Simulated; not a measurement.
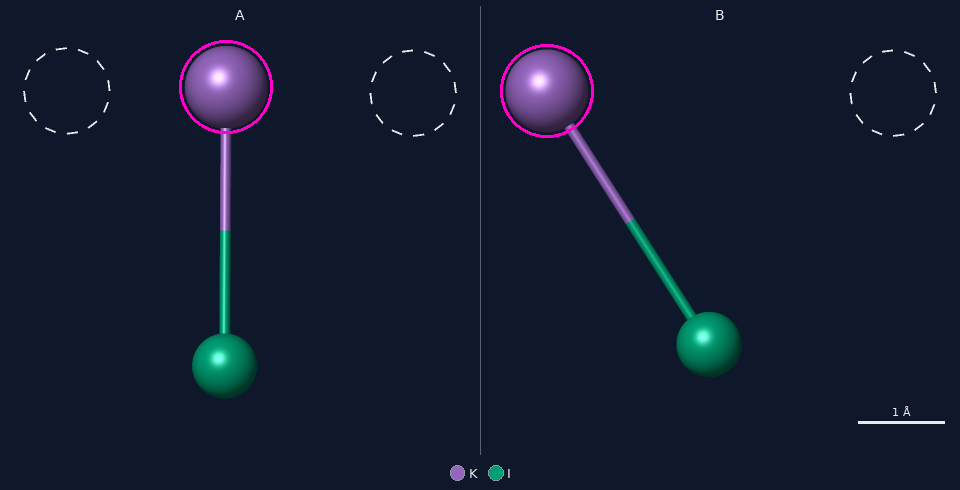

A vacancy jump of potassium in KI (P6_3/mmc phase), in a cell of charge −1 (on a uniform background) with 15 atoms, whose images lie 9.9 Å apart. One frame is the relaxed vacancy; in the other the neighbouring K atom (ringed) was set half-way along its jump of 4.34 Å and all atoms were relaxed in the symmetry of that start. Dashed circles mark empty sites. The picture is a ball-and-stick view of the slice 3.8 Å thick through the jump, out to 4.6 Å from its middle, seen across the jump.

Method: DFT PBE, scalar-relativistic, plane waves, PAW. Settings: plane-wave cutoff 420 eV; k-point mesh 4 × 4 × 4; occupations gaussian; smearing width 0.05 eV; no spin polarisation; atoms relaxed in a fixed cell; force threshold 0.02 eV/Å.

**Which frame is the half-way one, and how far apart are the two in energy?**

Frame A is the half-way start after relaxation. It lies 0.38 eV above the relaxed vacancy. The atom stays half-way, on the straight line. The symmetry of the start was kept and can hold it there, so for a path with one hump at the middle this is the barrier or an upper bound to it. There it has 3 I as nearest neighbours, the closest at 3.26 Å. The gap on the mesh is 3.73 eV with the relaxed vacancy and 3.61 eV half-way.

Limits of the set-up: the cell is charged, on a uniform background, and energies carry no finite-size correction.

Run times: of two of the runs behind this (PBE relaxation; inputs of 15 atoms), the shorter took 2.1 min of wall time and the longer 2.6 min, on 4 threads of Intel Xeon Platinum 8488C (Sapphire Rapids). Launch command: `dft run input.yaml --threads 4 --pin off --max-ram 9216MiB --backend cpu --events-out ev --progress --plain --runs-dir out`. The hosts were shared, so the times are rough. The program was a development build.
